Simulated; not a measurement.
System: MgS, space group P6_3mc (No. 186).

Input of the run:
```
crystal:
  lattice:
    - [4.0546233461, 0.0, 0.0]
    - [-2.027311673, 3.5114068205, 0.0]
    - [0.0, 0.0, 6.4909844977]
  atoms:
    - { symbol: Mg, position: [0.6666666667, 0.3333333333, 0.4970252478] }
    - { symbol: Mg, position: [0.3333333333, 0.6666666667, 0.9970252478] }
    - { symbol: S, position: [0.3333333333, 0.6666666667, 0.3779737422] }
    - { symbol: S, position: [0.6666666667, 0.3333333333, 0.8779737422] }
basis:
  ecutwfc: 420
kpoints:
  mp_grid: { grid: [6, 6, 4] }
hamiltonian:
  xc: pbe
scf:
  occupations: { method: fixed }
output:
  eigenvalues: true
phonons:
  method: dfpt
  dielectric: true
  rigid_motions: translations
  eigenvectors: true
  qmesh: [2, 2, 1]
  temperatures: { t_max: 1000, t_step: 100 }
  qpath:
    path:
      - [[0.0, 0.0, 0.0], [0.5, 0.0, 0.0], [0.33333333, 0.33333333, 0.0], [0.0, 0.0, 0.0], [0.0, 0.0, 0.5], [0.5, 0.0, 0.5], [0.33333333, 0.33333333, 0.5], [0.0, 0.0, 0.5]]
      - [[0.5, 0.0, 0.5], [0.5, 0.0, 0.0]]
      - [[0.33333333, 0.33333333, 0.5], [0.33333333, 0.33333333, 0.0]]
    npoints: 8
```

Run as:
```bash
dft run input.yaml --threads 1 --pin off --max-ram 2560MiB --backend cpu --events-out ev --progress --plain --runs-dir out
```

Method: harmonic phonon frequencies at the irreducible points of a q mesh with atoms at rest in the given cell, q in fractions of the reciprocal cell vectors, no long-range term at q = 0, imaginary frequencies are negative, the first points where there are many; plane waves with PAW datasets. Level: PBE, no spin polarisation.

| setting | value |
| --- | --- |
| wave cutoff | 420 eV |
| k mesh | 6×6×4 |
| occupations | fixed |
| pressure | 0 GPa |
| phonon method | linear response |
| q mesh | 2×2×1 |

Describe the result: the phonon frequencies at several wave vectors (in fractions of the reciprocal vectors of the given cell).

No frequency is imaginary, so the structure is stable to these displacements at the wave vectors computed. The highest mode among the wave vectors computed lies at 339.5 cm⁻¹, at (0 −0.5 0) (at the zone centre itself the field of polar modes is left out).

```json
{"at": "(0 0 0)", "frequency (cm⁻¹)": "0.0"}
{"at": "(0 0 0)", "frequency (cm⁻¹)": "0.0"}
{"at": "(0 0 0)", "frequency (cm⁻¹)": "0.0"}
{"at": "(0 0 0)", "frequency (cm⁻¹)": "89.5"}
{"at": "(0 0 0)", "frequency (cm⁻¹)": "89.5"}
{"at": "(0 0 0)", "frequency (cm⁻¹)": "264.8"}
{"at": "(0 0 0)", "frequency (cm⁻¹)": "307.9"}
{"at": "(0 0 0)", "frequency (cm⁻¹)": "318.0"}
{"at": "(0 0 0)", "frequency (cm⁻¹)": "320.7"}
{"at": "(0 0 0)", "frequency (cm⁻¹)": "320.7"}
{"at": "(0 0 0)", "frequency (cm⁻¹)": "326.7"}
{"at": "(0 0 0)", "frequency (cm⁻¹)": "326.7"}
{"at": "(0 -0.5 0)", "frequency (cm⁻¹)": "83.6"}
{"at": "(0 -0.5 0)", "frequency (cm⁻¹)": "124.5"}
{"at": "(0 -0.5 0)", "frequency (cm⁻¹)": "127.3"}
{"at": "(0 -0.5 0)", "frequency (cm⁻¹)": "163.3"}
{"at": "(0 -0.5 0)", "frequency (cm⁻¹)": "228.4"}
{"at": "(0 -0.5 0)", "frequency (cm⁻¹)": "263.6"}
{"at": "(0 -0.5 0)", "frequency (cm⁻¹)": "314.0"}
{"at": "(0 -0.5 0)", "frequency (cm⁻¹)": "315.4"}
{"at": "(0 -0.5 0)", "frequency (cm⁻¹)": "319.1"}
{"at": "(0 -0.5 0)", "frequency (cm⁻¹)": "321.3"}
{"at": "(0 -0.5 0)", "frequency (cm⁻¹)": "322.2"}
{"at": "(0 -0.5 0)", "frequency (cm⁻¹)": "339.5"}
```

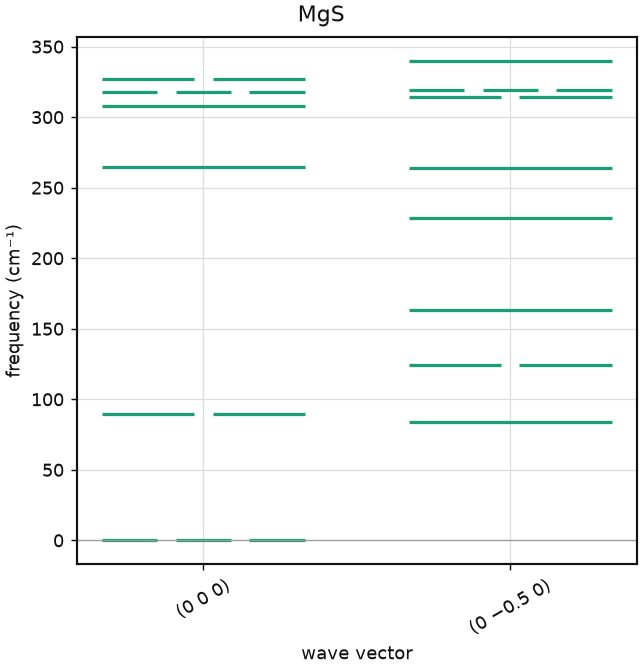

Imaginary frequencies are drawn as negative.

Caveats: response not fully shown to be converged on the k mesh.

Run time: the PBE phonon run behind this took 77 s on one thread of Intel Xeon 6975P-C (Granite Rapids), with a peak memory of 0.76 GiB. The host was shared, so the time is rough. The program was a development build.
